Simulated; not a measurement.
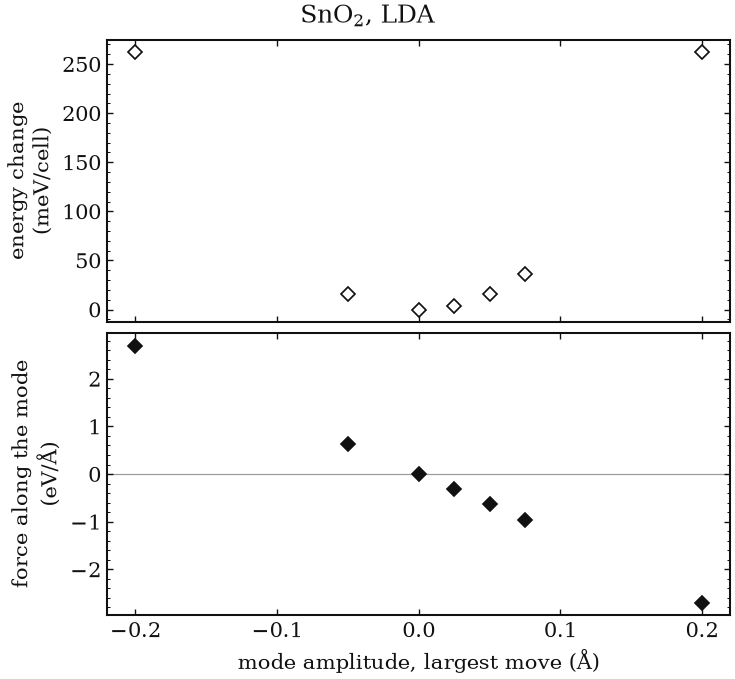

Plotted: energy change and force along the mode against mode amplitude for SnO₂, space group I4_1/amd (No. 141).

Starting cell:
```yaml
crystal:
  lattice:
    - [-1.98611, 1.98611, 5.09017]
    - [1.98611, -1.98611, 5.09017]
    - [1.98611, 1.98611, -5.09017]
  atoms:
    - { symbol: Sn, position: [0.75000, 0.25000, 0.50000] }
    - { symbol: Sn, position: [0.00000, 0.00000, 0.00000] }
    - { symbol: O, position: [0.79700, 0.79700, 0.00000] }
    - { symbol: O, position: [0.95300, 0.45300, 0.50000] }
    - { symbol: O, position: [0.20300, 0.20300, 0.00000] }
    - { symbol: O, position: [0.54700, 0.04700, 0.50000] }
```

Displacement pattern for amplitude 1 (x, y, z for each atom, in the order of the cell):
```
atom      x      y     z
 Sn1   0.25   0.65  0.00
 Sn2  -0.25  -0.65  0.00
  O3   0.14   0.99  0.00
  O4  -0.14  -0.99  0.00
  O5   0.38   0.38  0.00
  O6  -0.38  -0.38  0.00
```

Computed with an electronic-structure code: a normal mode of the cell frozen into a crystal at growing amplitude, by plane-wave density functional theory with PAW datasets, free energies less that of the undisturbed cell; scalar-relativistic. Level: LDA, no spin polarisation.

wave cutoff 420 eV; k mesh 10×10×10; occupations Gaussian; smearing width 0.05 eV; k shift (0, 0, 0) (mesh steps); start relaxed.

The points at mode amplitude −0.15, −0.05, 0.1 and 0.2 follow from computed ones by symmetry.

The points at mode amplitude −0.150 Å, −0.100 Å, 0.100 Å, 0.125 Å, 0.150 Å and 0.175 Å are left out of the plot. What values does the calculation give there?

```
mode amplitude, largest move (Å)  energy change (meV/cell)  force along the mode (eV/Å)
                          -0.150                     145.3                         1.97
                          -0.100                      63.9                         1.29
                           0.100                      63.9                        -1.29
                           0.125                     100.3                        -1.63
                           0.150                     145.3                        -1.97
                           0.175                     199.0                        -2.33
```

Time and hardware: 9 of the runs behind this (LDA single point; inputs of 6 atoms) needed 11 to 29 s of wall time each (median 18 s), on 1 to 2 threads of Intel Xeon Platinum 8375C (Ice Lake) or virtual AMD Turin (Zen 5). Launch command of the longest: `dft run input.yaml --threads 2 --pin off --max-ram 5120MiB --backend cpu --events-out ev --progress --plain --runs-dir out`. The hosts were shared with other jobs. The program was a development build.
